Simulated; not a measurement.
System: WS2.

```
W S
1.0
     3.18312    0.00000    0.00000
    -1.59156    2.75666    0.00000
     0.00000    0.00000   35.18056
W S
4 8
Direct
  0.33333 0.66667 0.59232
  0.33333 0.66667 0.22340
  0.66667 0.33333 0.77660
  0.66667 0.33333 0.40768
  0.33333 0.66667 0.82115
  0.33333 0.66667 0.45202
  0.66667 0.33333 0.63662
  0.66667 0.33333 0.26774
  0.33333 0.66667 0.73226
  0.33333 0.66667 0.36338
  0.66667 0.33333 0.54798
  0.66667 0.33333 0.17885
```

Space group P-3m1; a cell that goes back to a database of computed crystals (as listed there, or changed since), not necessarily the ambient phase.

All numbers below come from Kohn-Sham DFT of a periodic cell, PBE, built-in PAW.

Q: What can the converged valence pseudo-density and electron localisation function tell about the bonding?

A: W–S (2.42 Å): ρ is about 0.62 e/Å³ halfway; the ELF peaks at about 0.85 in the valence shell of S, 0.8 Å from its nucleus, and is about 0.50 at the midpoint.

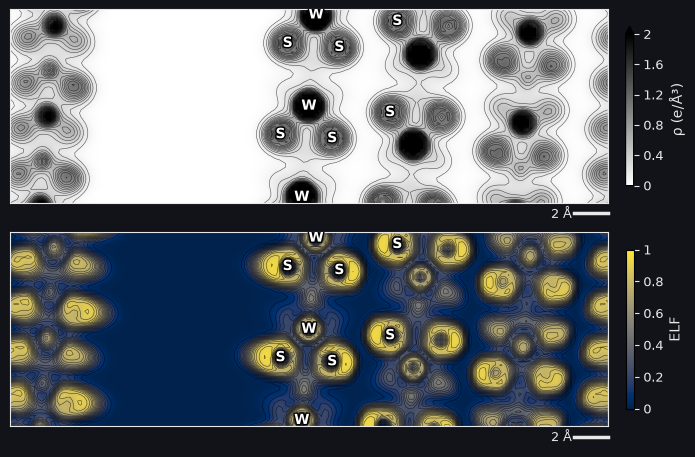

Computed valence pseudo-density and electron localisation function on the (111) plane of the conventional cell, in this order. Atoms just off the plane (W, 0.3 Å away and S, 0.4 Å away) can leave unmarked features too.

The density is the valence pseudo-density of a PAW calculation; it isn't the true density close to the nuclei.

Timing: a run of the PBE single point behind this (12 atoms in its input) took 5.1 s (wall time) on 4 threads of Arm Neoverse V2, with a peak memory of 0.9 GiB. Launch command: `dft run input.yaml --threads 4 --pin off --max-ram 11264MiB --backend cpu --events-out ev --progress --plain --runs-dir out`. The host was shared with other jobs. The program was a development build.
